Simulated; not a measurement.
Consider AlNi2.

```yaml
crystal:
  lattice:
    - [3.97490, 0.00000, 0.00000]
    - [-1.98745, 3.44236, 0.00000]
    - [0.00000, 0.00000, 4.90604]
  atoms:
    - { symbol: Al, position: [0.33333, 0.66667, 0.19258] }
    - { symbol: Al, position: [0.66667, 0.33333, 0.80742] }
    - { symbol: Ni, position: [0.33333, 0.66667, 0.68754] }
    - { symbol: Ni, position: [0.66667, 0.33333, 0.31246] }
    - { symbol: Ni, position: [0.00000, 0.00000, 0.50000] }
    - { symbol: Ni, position: [0.00000, 0.00000, 0.00000] }
```

Space group P-3m1; a cell that goes back to a database of computed crystals (as listed there, or changed since), not necessarily the ambient phase; computed without spin polarisation.

Method: DFT PBEsol, scalar-relativistic, plane waves, PAW.

Question: What can the converged valence pseudo-density and electron localisation function tell about the bonding?

Answer: Al–Ni (2.43 Å): ρ is about 0.32 e/Å³ halfway; the ELF is about 0.35 at the midpoint.
Al–Ni (2.48 Å): the density is about 0.3 e/Å³ at the midpoint; the ELF is about 0.40 at the midpoint.

Question: Metal or insulator at this level of theory?

Answer: It is gapless in this calculation (a metal or semimetal).

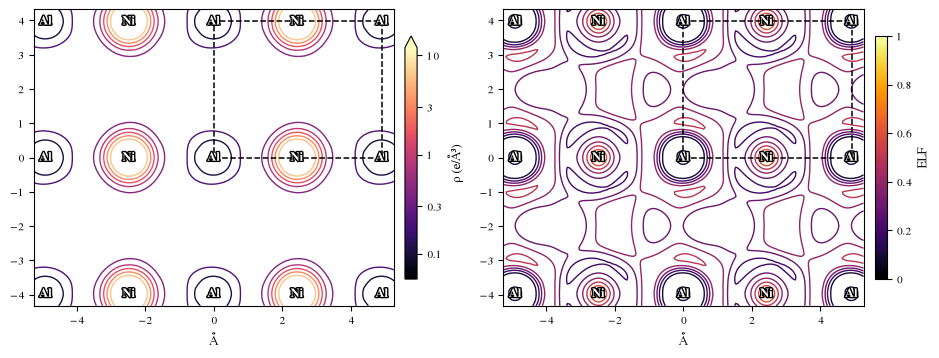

Computed valence pseudo-density and electron localisation function on the (11̄0) plane of the conventional cell, in this order. 

In a PAW calculation such maps are meaningful between the atoms, not at the nuclei.

Timing: a run of the PBEsol cell relaxation behind this (6 atoms in its input) took 2.1 min of wall time on one thread of Arm Neoverse V2, with a peak memory of 0.56 GiB. Launch command: `dft run input.yaml --threads 1 --pin off --max-ram 2560MiB --backend cpu --events-out ev --progress --plain --runs-dir out`. The host was shared, so the time is rough. The program was a development build.
